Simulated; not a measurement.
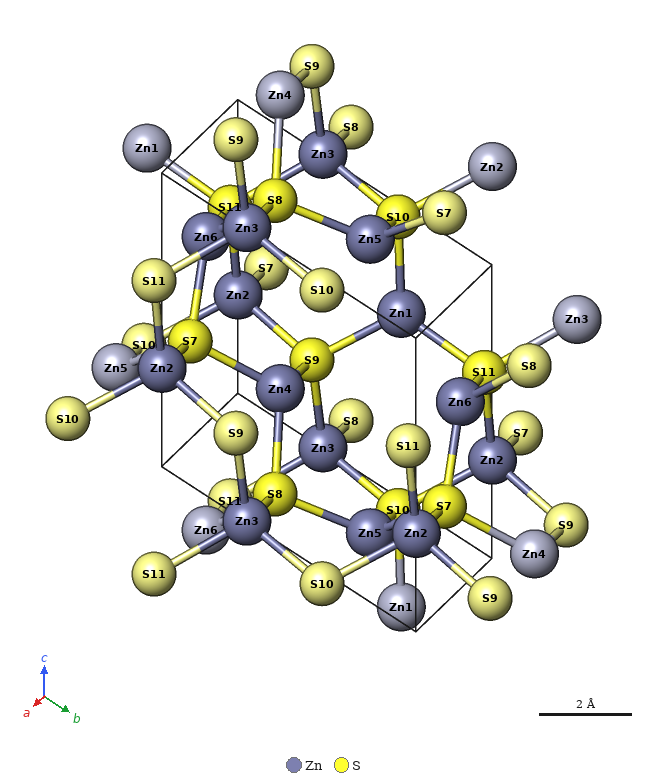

The input geometry (ball-and-stick view of the cell of the calculation, seen slightly off an axis; neighbours outside the cell are drawn fainter; atoms are numbered from 1 in the order of the input). An atom can appear more than once, as a periodic image.

Single-point calculation, with input and output: Zn₆S₅ (charge +1)

Zn₆S₅ (defect cell, 11 atoms in the cell, total charge +1), computed with DFT, PBE, plane waves, PAW, spin-polarised.

The structure derives from a Materials Project entry. Figures and captions count atoms from 1; the log counts them from 0 in places.

What the program printed:
```
scf.n_extra_bands = 32 over 51 filled bands (N_el = 101.0): the run solves 83 bands
Engine: dft, aarch64-unknown-linux-gnu
Pseudopotentials: kind: paw
Pseudopotential: Zn, paw, valence charge 12, recommended cutoff 420 eV (normal), Zn.paw
Pseudopotential: S, paw, valence charge 6, recommended cutoff 420 eV (normal), S.paw
Functional definition: PBE
  parameter kappa = 0.804
  parameter beta = 0.06672455060314922
  exchange = pbe_x(kappa = kappa, mu = beta*pi^2/3)
  correlation = pbe_c(beta = beta)
Crystal: 11 atoms, lattice volume = 242.044 Å³
Basis set: ecut = 420 eV, 4737 PW (Γ), exchange–correlation on 90×90×90 points (8 copies of the dense FFT grid, shifted against one another)
Bands: 83, of which v1, the nominal top of the filled ones, is band 51 counted from 1 (50 counted from 0)
Symmetry: 6 space group operations
Space group: P31m (ITA 157), of the structure as read, at distance tolerance 6.2e-5 Å
Magnetic group: BNS 157.53 (UNI 1283), of the structure as read, at distance tolerance 6.2e-5 Å
k-points: 4 of 8
Non-local potential: Zn, projectors of the file, l = 0: 2, l = 1: 2, l = 2: 3, l = 3: 1
Non-local potential: S, projectors of the file, l = 0: 2, l = 1: 2, l = 2: 2
PAW form: soft (Blöchl's): semilocal exchange-correlation on the pseudo side does not see the compensation charge
PAW one-centre angular grid: Zn, 590 points (default); XC on 64 Gauss nodes
PAW one-centre angular grid: S, 110 points (default); XC on 64 Gauss nodes
Initial density: superposition of atomic densities (chi_scale 0.1, normalization cell, long waves kept (reshape's long-wave potential 0.06 eV rms))
Starting moments: Σ|m| = 3 μB on 4 of 11 sites
Initial wavefunctions: pseudopotential atomic-orbital guess
Functional: x = pbe(κ = 0.804, μ = 0.2195149727645171), c = pbe(β = 0.06672455060314922)
SCF iter   1: F=—  HF=-24438.325057 eV  |F-HF|=—  |Δ(HF+E_count)|=         —  Δρ=7.26e-2 (↑2.98e-2 ↓7.26e-2)  dr2=6.52e0  dr2_m=4.25e0  M=0.250 μB ∫|m|=0.330 μB  β_m=0.30  ethr=3.10e-3  ⟨swp⟩=5.8  Hψ=2757  notcnv=0  defer=84
preconditioner: auto → Resta (q_TF=auto, 2.358 Å⁻¹)  ε∞=3.7  [insulator: Δε(μ)=0.149 eV  Ē_g=14.591 eV  σ=0.010 eV  W_gap=0.67  n_scr=58 (ndim 8)  ℏωp=24.0 eV  f_vac=0.057  D(μ)=19.28/eV (n_scr^D=216)  ε∞_Penn≈3.7]
spin=Collinear: Resta preconditioning applied to the charge; magnetization (m = ρ↑ − ρ↓) channel mixes plain (no charge-response kernel on spin).
SCF iter   2: F=—  HF=-24436.836114 eV  |F-HF|=—  |Δ(HF+E_count)|=    1.49e0  Δρ=4.38e-2 (↑2.35e-2 ↓4.38e-2)  dr2=1.88e0  dr2_m=2.11e0  M=0.250 μB ∫|m|=0.306 μB  β_m=0.30  ethr=3.10e-3  ⟨swp⟩=2.0  Hψ=1182  notcnv=0  defer=210
SCF iter   3: F=—  HF=-24436.337683 eV  |F-HF|=—  |Δ(HF+E_count)|=   4.98e-1  Δρ=2.33e-2 (↑2.13e-2 ↓2.33e-2)  dr2=2.17e-1  dr2_m=1.05e0  M=0.250 μB ∫|m|=0.290 μB  β_m=0.30  ethr=1.86e-3  ⟨swp⟩=2.4  Hψ=887  notcnv=0  defer=212
SCF iter   4: F=—  HF=-24436.350848 eV  |F-HF|=—  |Δ(HF+E_count)|=   1.32e-2  Δρ=1.67e-2 (↑1.67e-2 ↓1.45e-2)  dr2=2.47e-2  dr2_m=5.35e-1  M=0.250 μB ∫|m|=0.279 μB  β_m=0.30  ethr=2.15e-4  ⟨swp⟩=2.2  Hψ=1072  notcnv=0  defer=206
SCF iter   5: F=—  HF=-24436.394182 eV  |F-HF|=—  |Δ(HF+E_count)|=   4.33e-2  Δρ=1.23e-2 (↑1.23e-2 ↓9.88e-3)  dr2=1.45e-2  dr2_m=2.71e-1  M=0.250 μB ∫|m|=0.272 μB  β_m=0.30  ethr=2.45e-5  ⟨swp⟩=2.0  Hψ=854  notcnv=0  defer=206
SCF iter   6: F=—  HF=-24436.406857 eV  |F-HF|=—  |Δ(HF+E_count)|=   1.27e-2  Δρ=8.21e-3 (↑8.21e-3 ↓7.55e-3)  dr2=2.13e-3  dr2_m=1.37e-1  M=0.250 μB ∫|m|=0.268 μB  β_m=0.30  ethr=1.44e-5  ⟨swp⟩=2.2  Hψ=718  notcnv=0  defer=206
SCF iter   7: F=—  HF=-24436.413443 eV  |F-HF|=—  |Δ(HF+E_count)|=   6.59e-3  Δρ=5.69e-3 (↑5.51e-3 ↓5.69e-3)  dr2=1.04e-4  dr2_m=6.96e-2  M=0.250 μB ∫|m|=0.265 μB  β_m=0.30  ethr=2.10e-6  ⟨swp⟩=2.0  Hψ=916  notcnv=0  defer=206
Mixer restart at iter 7: flushing history
spin-set hold released at iteration 7 (site moments contracting): the magnetisation degrees of freedom join the quasi-Newton model from the next iteration; the mixer history was flushed
SCF iter   8: F=—  HF=-24436.416942 eV  |F-HF|=—  |Δ(HF+E_count)|=   3.50e-3  Δρ=4.20e-3 (↑3.80e-3 ↓4.20e-3)  dr2=2.99e-4  dr2_m=3.54e-2  M=0.250 μB ∫|m|=0.263 μB  β_m=0.65  ethr=1.03e-7  ⟨swp⟩=2.0  Hψ=938  notcnv=0  defer=206
SCF iter   9: F=—  HF=-24436.421551 eV  |F-HF|=—  |Δ(HF+E_count)|=   4.61e-3  Δρ=4.60e-4 (↑4.60e-4 ↓4.01e-4)  dr2=9.44e-4  dr2_m=4.13e-6  M=0.250 μB ∫|m|=0.264 μB  β_m=0.50  ethr=1.03e-7  ⟨swp⟩=2.9  Hψ=1103  notcnv=0  defer=206
SCF iter  10: F=—  HF=-24436.420855 eV  |F-HF|=—  |Δ(HF+E_count)|=   6.96e-4  Δρ=4.09e-5 (↑4.09e-5 ↓2.45e-5)  dr2=5.01e-6  dr2_m=1.63e-6  M=0.250 μB ∫|m|=0.264 μB  β_m=0.75  ethr=1.03e-7  ⟨swp⟩=2.4  Hψ=1047  notcnv=0  defer=206
SCF iter  11: F=—  HF=-24436.420762 eV  |F-HF|=—  |Δ(HF+E_count)|=   9.27e-5  Δρ=1.47e-5 (↑1.47e-5 ↓1.20e-5)  dr2=1.06e-6  dr2_m=1.97e-7  M=0.250 μB ∫|m|=0.264 μB  β_m=0.88  ethr=4.96e-9  ⟨swp⟩=2.0  Hψ=907  notcnv=0  defer=206
SCF iter  12: F=—  HF=-24436.420766 eV  |F-HF|=—  |Δ(HF+E_count)|=   3.31e-6  Δρ=5.28e-6 (↑5.28e-6 ↓4.70e-6)  dr2=2.51e-7  dr2_m=4.87e-9  M=0.250 μB ∫|m|=0.264 μB  β_m=0.94  ethr=1.05e-9  ⟨swp⟩=2.1  Hψ=865  notcnv=0  defer=206
SCF iter  13: F=—  HF=-24436.420766 eV  |F-HF|=—  |Δ(HF+E_count)|=   3.23e-7  Δρ=3.68e-6 (↑3.64e-6 ↓3.68e-6)  dr2=9.25e-8  dr2_m=1.30e-10  M=0.250 μB ∫|m|=0.264 μB  β_m=0.79  ethr=9.90e-11  ⟨swp⟩=11.8  Hψ=3858  notcnv=0
SCF iter  14: F=-24436.420766 eV  HF=-24436.420766 eV  |F-HF|=1.75e-10  |Δ(HF+E_count)|=   1.61e-8  Δρ=1.59e-6 (↑1.59e-6 ↓1.54e-6)  dr2=2.22e-8  dr2_m=3.56e-11  M=0.250 μB ∫|m|=0.264 μB  ethr=9.16e-11  ⟨swp⟩=4.1  Hψ=1810  notcnv=0
SCF 1 converged in 14 iterations: F = -24436.420766 eV  dr2 = 2.22e-8
  greatest PAW one-centre occupation: 0.985 electrons in one spin orbital (limit 2), on the Zn atom at site 0 (counted from 0), in its partial waves of l = 2
```

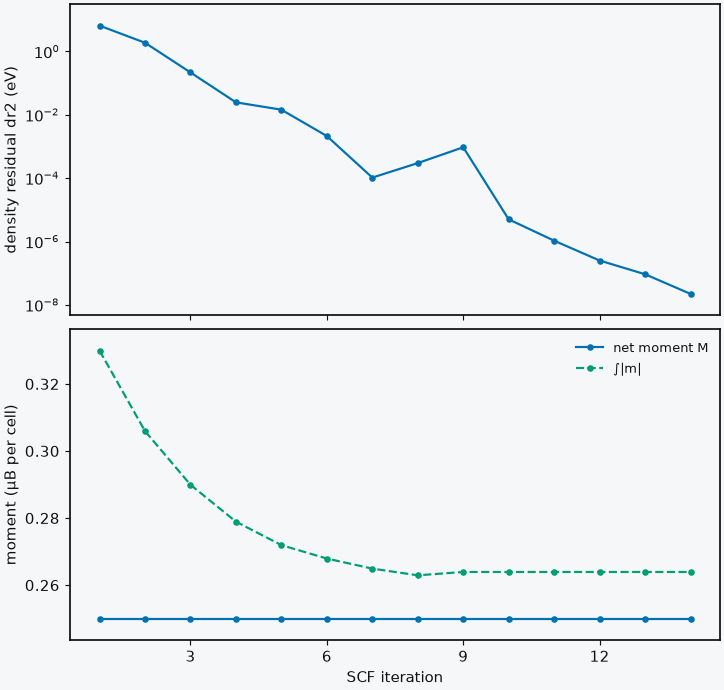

Convergence of the self-consistent field: density residual dr2 and magnetic moment against the SCF iteration. The residual falls unevenly and jumps up by a factor of two or more 2 times on the way down. The net moment stays at 0.2 μB per cell.

```
SCF converged after 14 iterations
Magnetization: 0.2500 μB (50.6250 up, 50.3750 down)
Absolute magnetization: 0.2650 μB (∫|ρ↑−ρ↓|, with the PAW one-centre terms)
Spin contamination: 0.0005 ħ² per cell (⟨S²⟩ above its minimum at these occupations)
Per-site moments (μB) at R_I (Å): [(0.0022547203164667703, 0.9373093491297584), (0.001175241284885497, 0.9623900033273025), (0.001175241284885531, 0.9623900033273025), (0.007896461561551002, 0.952933632821833), (0.007896461561551158, 0.952933632821833), (0.007896461561550902, 0.952933632821833), (0.003492916255577289, 0.9588518457321886), (0.003492916255577175, 0.9588518457321882), (0.006248092394779695, 0.9373093491297584), (0.006248092394779809, 0.9373093491297585), (0.006248092394779605, 0.9373093491297587)]
Free energy (F): -24436.420766 eV
Harris-Foulkes:  -24436.420766 eV  (|F-HF|=1.75e-10)
Internal energy: -24436.419802 eV  (E = F + TS)
E sigma→0 (E₀):  -24436.420284 eV
Entropy (-TS):   -0.000964 eV (-0.088 meV/atom)
Fermi energy:    6.502924 eV
--- Per-component energies (eV) ---
  E_band       = -84.812000
  E_kinetic    = 1308.294082
  E_local      = -12851.737696  (includes V_loc(G=0)·N_el)
  E_nonlocal   = 3825.655822
  E_hartree    = 5387.767721
  E_xc         = -1296.933914
  E_vxc        = -733.467908  (∫ρ·V_xc dr)
  E_paw        = -13970.327790  (= ΣΔE_a)
  E_vpaw       = -2409.082875  (= ΣTr[D̂ρ^β])
  E_aug_tail   = -0.002171  (compensation charges beyond the density's cutoff)
  E_ewald      = -6839.135856
  E_smearing   = -0.000964  (= −TS)
  E_closure    = 0.000000  (closes the sum)
  E_deformation_potential = 10.622281  (in the stress; not in F)
  Σ components = -24436.420766   (vs F -24436.420766, Δ=0.00e0)
--- Forces (eV/Å), atoms counted from 1 ---
  atom   1  Zn     0.00000000     0.00000000    -0.00746875
  atom   2  Zn     0.00000000    -0.00000000     0.00155597
  atom   3  Zn    -0.00000000     0.00000000     0.00155597
  atom   4  Zn     0.00296326    -0.00171084     0.02380597
  atom   5  Zn     0.00000000     0.00342168     0.02380597
  atom   6  Zn    -0.00296326    -0.00171084     0.02380597
  atom   7  S      0.00000000    -0.00000000    -0.01172678
  atom   8  S     -0.00000000     0.00000000    -0.01172678
  atom   9  S      0.01515843    -0.00875172    -0.01454633
  atom  10  S      0.00000000     0.01750344    -0.01454633
  atom  11  S     -0.01515843    -0.00875172    -0.01454633
  max |Σ_I F_I| component: 3.15e-5 eV/Å
--- Band table (eV; the first three rows and the last of 8) ---
  k-point 0 ↑: bands = ["-8.3816", "-7.6075", "-7.4313", "-7.4193", "-7.4193", "-1.6789", "-1.6789", "-1.6212", "-1.6130", "-1.6130", "-1.5302", "-1.5001", "-1.5001", "-1.4622", "-1.4622", "-1.3847", "-1.2768", "-1.2768", "-1.2443", "-1.2443", "-1.2380", "-1.2330", "-1.2032", "-1.1805", "-1.1805", "-1.1593", "-1.1593", "-1.0802", "-1.0802", "-1.0519", "-1.0519", "-0.9312", "-0.8934", "-0.7694", "-0.7694", "-0.4215", "0.4316", "0.4960", "0.6343", "0.6343", "1.5000", "1.5000", "2.2939", "2.5410", "2.5410", "3.0592", "3.0592", "3.9191", "4.2603", "4.2603", "5.2602", "7.4952", "8.4089", "8.4089", "8.8797", "9.4367", "9.4367", "10.1361", "10.5733", "11.0997", "11.0997", "11.7997", "11.9191", "11.9208", "11.9208", "12.5912", "12.9266", "12.9266", "13.2171", "13.2171", "13.4078", "14.1394", "14.2680", "14.2680", "14.9972", "14.9972", "15.3197", "15.3197", "16.0019", "16.0019", "16.1557", "16.3617", "16.6727"]
  k-point 1 ↑: bands = ["-8.0518", "-7.8888", "-7.5844", "-7.4193", "-7.3705", "-1.7009", "-1.6960", "-1.6491", "-1.5872", "-1.5702", "-1.5642", "-1.5469", "-1.5351", "-1.4745", "-1.4492", "-1.3848", "-1.3678", "-1.3390", "-1.3069", "-1.2953", "-1.2476", "-1.2317", "-1.2233", "-1.1855", "-1.1827", "-1.1532", "-1.1511", "-1.1209", "-1.0955", "-1.0833", "-1.0333", "-1.0071", "-0.8743", "-0.8376", "-0.7904", "-0.0489", "0.1414", "0.5235", "0.9373", "1.5177", "1.6738", "1.8532", "2.1885", "2.2229", "2.6539", "2.9503", "3.2026", "3.4847", "3.8439", "3.9402", "6.5833", "7.5107", "7.9706", "8.3473", "8.6112", "9.3953", "9.4485", "10.0441", "10.5169", "10.5959", "10.8426", "10.8812", "11.4559", "11.6209", "11.8719", "12.1551", "12.4775", "12.7051", "13.0557", "13.1691", "13.8909", "14.0925", "14.3536", "14.3819", "14.7483", "14.9447", "15.0737", "15.4406", "16.1985", "16.4143", "16.5630", "17.4320", "17.5036"]
  k-point 2 ↑: bands = ["-8.1260", "-7.9084", "-7.4184", "-7.4078", "-7.4078", "-1.6784", "-1.6784", "-1.6138", "-1.5895", "-1.5842", "-1.5842", "-1.5699", "-1.5699", "-1.4820", "-1.4750", "-1.4225", "-1.4225", "-1.3589", "-1.3589", "-1.2495", "-1.2495", "-1.2355", "-1.2338", "-1.1920", "-1.1920", "-1.1567", "-1.1567", "-1.1108", "-1.1108", "-1.0955", "-1.0487", "-1.0487", "-0.8167", "-0.7575", "-0.7575", "-0.0484", "0.1848", "0.5112", "0.5112", "1.4973", "1.5742", "1.5742", "2.2657", "2.5671", "2.5671", "3.2425", "3.4860", "3.4860", "4.1723", "4.1723", "5.9509", "7.7008", "8.4161", "8.4161", "8.8116", "9.1507", "9.8239", "9.8239", "10.3573", "11.1609", "11.1609", "11.2657", "11.6151", "11.6868", "11.6868", "11.9001", "11.9001", "12.0610", "12.1898", "12.1898", "13.2476", "14.4643", "14.4643", "14.7955", "14.7955", "15.3517", "15.3870", "15.3870", "15.6802", "16.8488", "16.8488", "16.8782", "17.0220"]
  k-point 3 ↓: bands = ["-7.7483", "-7.7445", "-7.7333", "-7.5823", "-7.4815", "-1.7321", "-1.6980", "-1.6344", "-1.6218", "-1.6088", "-1.5885", "-1.5715", "-1.5633", "-1.4780", "-1.4720", "-1.4558", "-1.3934", "-1.3832", "-1.3537", "-1.3149", "-1.2685", "-1.2647", "-1.2397", "-1.1558", "-1.1471", "-1.1352", "-1.1139", "-1.1071", "-1.0995", "-1.0657", "-1.0496", "-1.0202", "-1.0040", "-0.9775", "-0.8751", "-0.0642", "0.3776", "0.7964", "1.1468", "1.3667", "1.6260", "2.8750", "2.9173", "2.9550", "3.0063", "3.0257", "3.0489", "3.1493", "3.1815", "3.2647", "6.5060", "7.9249", "8.1072", "8.2481", "8.9384", "9.2183", "9.4489", "9.7128", "10.2913", "10.3433", "10.4334", "10.5532", "11.3441", "11.5916", "11.9254", "11.9367", "12.5750", "12.6032", "13.0711", "13.1462", "13.3911", "13.4971", "14.1584", "14.1809", "14.9053", "15.5450", "15.6000", "15.9228", "16.2150", "16.2983", "16.8766", "16.9880", "17.2779"]
```

This output came from the following input.

Input:
```yaml
crystal:
  lattice:
    - [0.0, 0.0, -6.3046430411]
    - [-5.7661004008, -3.3290596185, 0.0]
    - [1.0e-10, 6.6581192371, 0.0]
  atoms:
    - { symbol: Zn, position: [1.0779913326, 0.6666666667, 0.6666666667], spin: 0.75 }
    - { symbol: Zn, position: [0.9938540091, 1.0, 0.3333333333] }
    - { symbol: Zn, position: [0.9938540091, 0.3333333333, 1.0] }
    - { symbol: Zn, position: [0.4849420247, 0.3124880809, 0.3124880809], spin: 0.75 }
    - { symbol: Zn, position: [0.4849420247, 0.6666666667, 1.0208452524], spin: 0.75 }
    - { symbol: Zn, position: [0.4849420247, 1.0208452524, 0.6666666667], spin: 0.75 }
    - { symbol: S, position: [0.6237986928, 1.0, 0.3333333333] }
    - { symbol: S, position: [0.6237986928, 0.3333333333, 1.0] }
    - { symbol: S, position: [0.1188701719, 0.3275916703, 0.3275916703] }
    - { symbol: S, position: [0.1188701719, 0.6666666667, 1.0057416631] }
    - { symbol: S, position: [0.1188701719, 1.0057416631, 0.6666666667] }
  host:
    lattice:
      - [3.8440669338, 0.0, 0.0]
      - [-1.9220334669, 3.3290596186, 0.0]
      - [0.0, 0.0, 6.3046430411]
    atoms:
      - { symbol: Zn, position: [0.3333333333, 0.6666666667, 0.0002666736] }
      - { symbol: Zn, position: [0.6666666667, 0.3333333333, 0.5002666736] }
      - { symbol: S, position: [0.3333333333, 0.6666666667, 0.3747333264] }
      - { symbol: S, position: [0.6666666667, 0.3333333333, 0.8747333264] }
total_charge: 1
basis:
  ecutwfc: 420
  xc_grid: 2
kpoints:
  mp_grid: { grid: [2, 2, 2], shift: [0.0, 0.0, 0.0] }
hamiltonian:
  xc: pbe
scf:
  occupations: { method: gaussian, width: 0.01 }
  algorithm: density_mixing
  n_extra_bands: 32
output:
  forces: true
  eigenvalues: true
magnetization:
  spin_polarized: true
```

Launched with:
```bash
dft run input.yaml --threads 4 --pin off --max-ram 10240MiB --backend cpu --events-out ev --progress --plain --runs-dir out
```

Key numbers:

| quantity | value |
| --- | --- |
| outcome | converged |
| electrons treated | 101 |
| free energy | −24436.4208 eV |
| Fermi energy | 6.503 eV |
| gap on the k-point mesh | none (metallic) |
| net moment of the cell | 0.25 μB |
| integrated absolute moment | 0.26 μB |
| largest force (length of the vector) | 0.024 eV/Å |
| hardware | 4 threads of Arm Neoverse V1, 24 GiB of memory available, shared host |
| wall time | 3.9 s (CPU time 14 s) |
| peak memory | 0.69 GiB |

Remarks:

Settings noted for this run: scf.algorithm set to density_mixing; scf.n_extra_bands set to 32. The cell is charged and computed with a neutralising background, so its energy and pressure depend on the cell and aren't those of a real crystal. The k-point mesh may be coarse for a cell of this size, so the results may not be converged.
